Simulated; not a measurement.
System: TlCoF₃, space group Pm-3m (No. 221).

Structure:
```xyz
5
Lattice="4.2003 0.0000 0.0000 0.0000 4.2003 0.0000 0.0000 0.0000 4.2003" Properties=species:S:1:pos:R:3 pbc="T T T"
Tl    0.0000    0.0000    0.0000
Co    2.1002    2.1002    2.1002
F     0.0000    2.1002    2.1002
F     2.1002    0.0000    2.1002
F     2.1002    2.1002    0.0000
```

Input of one of the runs behind the figure:
```
crystal:
  lattice:
    - [4.200322, 0.0, 0.0]
    - [0.0, 4.200322, 0.0]
    - [0.0, 0.0, 8.400644]
  atoms:
    - { symbol: Tl, position: [0.0, 0.0, 0.0] }
    - { symbol: Co, position: [0.5, 0.5, 0.25], spin: 3.0 }
    - { symbol: F, position: [0.0, 0.5, 0.25] }
    - { symbol: F, position: [0.5, 0.0, 0.25] }
    - { symbol: F, position: [0.5, 0.5, 0.0] }
    - { symbol: Tl, position: [0.0, 0.0, 0.5] }
    - { symbol: Co, position: [0.5, 0.5, 0.75], spin: -3.0 }
    - { symbol: F, position: [0.0, 0.5, 0.75] }
    - { symbol: F, position: [0.5, 0.0, 0.75] }
    - { symbol: F, position: [0.5, 0.5, 0.5] }
basis:
  ecutwfc: 420
kpoints:
  mp_grid: { grid: [8, 8, 4] }
hamiltonian:
  xc: pbe
scf:
  occupations: { method: gaussian, width: 0.01 }
  lower_state_search: "off"
output:
  forces: true
  stress: true
  eigenvalues: true
  populations: true
magnetization:
  spin_polarized: true
```

Command:
```bash
dft run input.yaml --threads 1 --pin off --max-ram 2560MiB --backend cpu --events-out ev --progress --plain --runs-dir out
```

How it was computed, with an electronic-structure code: several magnetic starts of one crystal ranked at fixed atoms, signs over the magnetic atoms (u up, d down), a propagation vector with a half doubling the cell with reversed moments; plane-wave DFT of a periodic cell. Level: PBE.

- cell charge: 0 e
- exact exchange fraction: 0
- potentials: PAW default
- wave cutoff: 420 eV
- k mesh: 8x8x8
- occupation rule: Gaussian
- occupation width: 0.01 eV

The k mesh is that of the cell as given; doubled cells use half as many points along the doubled vectors; key: 1 = non-magnetic; 2 = ferromagnetic; 3 = parallel large; 4 = antiferromagnetic doubled q=(0 0 1/2); 5 = antiferromagnetic doubled q=(0 1/2 1/2); 6 = antiferromagnetic doubled q=(1/2 1/2 1/2); 7 = parallel small.

Describe the result: the energy above the lowest of each magnetic start.

Among these starts the lowest are no. 4 and no. 5, which are equal within what the calculation resolves; the next, no. 2, is 3 meV/atom higher.

```json
{"magnetic start": "no. 1", "energy above the lowest (meV/atom)": "204", "largest site moment (μB)": "0.000", "final order": "non-magnetic"}
{"magnetic start": "no. 2", "energy above the lowest (meV/atom)": "3", "largest site moment (μB)": "2.593", "final order": "ferromagnetic"}
{"magnetic start": "no. 3", "energy above the lowest (meV/atom)": "3", "largest site moment (μB)": "2.593", "final order": "ferromagnetic"}
{"magnetic start": "no. 4", "energy above the lowest (meV/atom)": "0", "largest site moment (μB)": "2.563", "final order": "antiferromagnetic"}
{"magnetic start": "no. 5", "energy above the lowest (meV/atom)": "0", "largest site moment (μB)": "2.541", "final order": "antiferromagnetic"}
{"magnetic start": "no. 6", "energy above the lowest (meV/atom)": "11", "largest site moment (μB)": "2.513", "final order": "antiferromagnetic"}
{"magnetic start": "no. 7", "energy above the lowest (meV/atom)": "3", "largest site moment (μB)": "2.593", "final order": "ferromagnetic"}
```

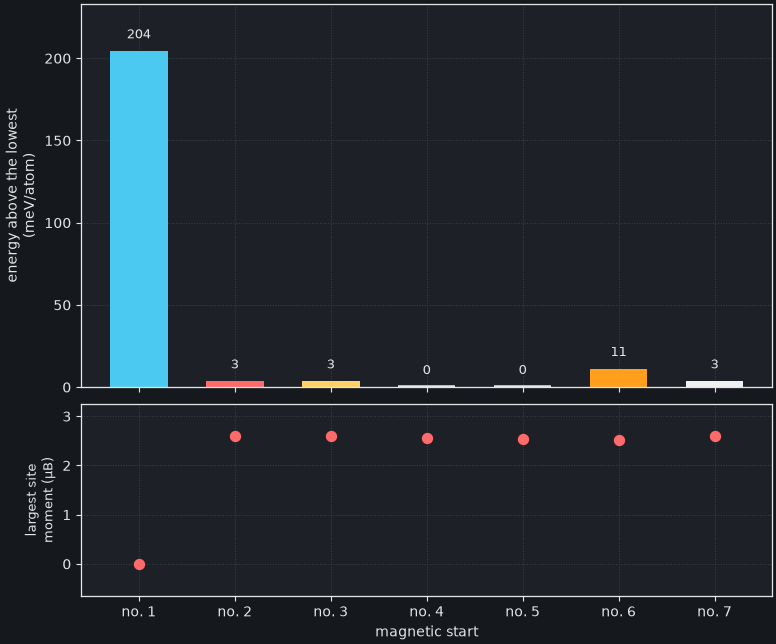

Time and hardware: 7 timed runs behind this (PBE single point; inputs of 5 to 10 atoms) needed 3.7 to 43 s of wall time each (median 18 s), on one thread of Arm Neoverse V2. The hosts were shared, so the times are rough. The program was a development build.
